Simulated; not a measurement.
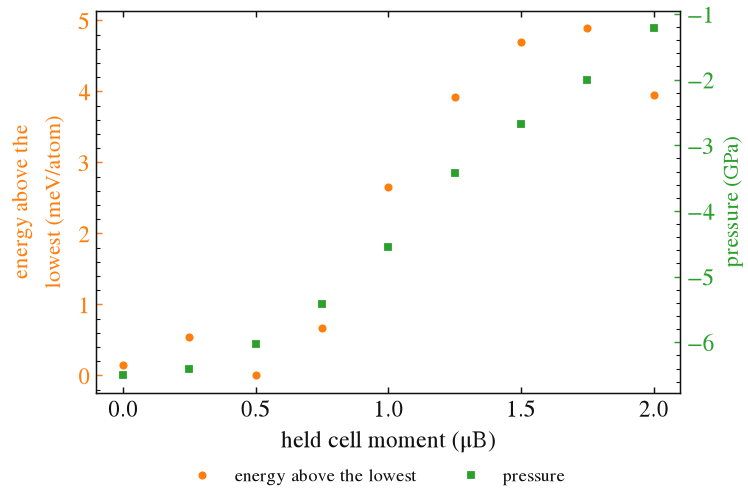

The figure shows the energy above the lowest and pressure against held cell moment for NaMoO₂, space group R-3m (No. 166).

Starting cell:
```xyz
4
Lattice="1.6168 0.9334 5.2193 -1.6168 0.9334 5.2193 0.0000 -1.8669 5.2193" Properties=species:S:1:pos:R:3 pbc="T T T"
Na    0.0000    0.0000    7.8290
Mo    0.0000    0.0000    0.0000
O     0.0000    0.0000    4.1510
O     0.0000    0.0000   11.5070
```

How it was computed, with an electronic-structure code: fixed-spin-moment curve at fixed atoms: the total collinear moment of the cell is held, energies count from the lowest point of the curve, pressure is positive in compression; plane-wave DFT of a periodic cell. Level: PBE, collinear spin.

- cell charge: 0 e
- exact exchange fraction: 0
- potentials: PAW default
- wave cutoff: 420 eV
- k mesh: 12x12x12
- occupation rule: Gaussian
- occupation width: 0.01 eV

Where does the curve of the energy above the lowest have its lowest point?

Answer. The lowest computed point is at held cell moment 0.50 μB (0.000 meV/atom).

What does the pressure do across the range?

Answer. It rises from −6.505 GPa at held cell moment 0.00 μB to −1.222 GPa at 2.00 μB.

Caveats: one run started without moments.

Time and hardware: 9 timed runs behind this (PBE single point; inputs of 4 atoms) took 9.2 to 29 s of wall time each (median 27 s), on one thread of Arm Neoverse V2. Launch command: `dft run input.yaml --threads 1 --pin off --max-ram 2560MiB --backend cpu --events-out ev --progress --plain --runs-dir out`. The hosts were shared, and the program was a development build.
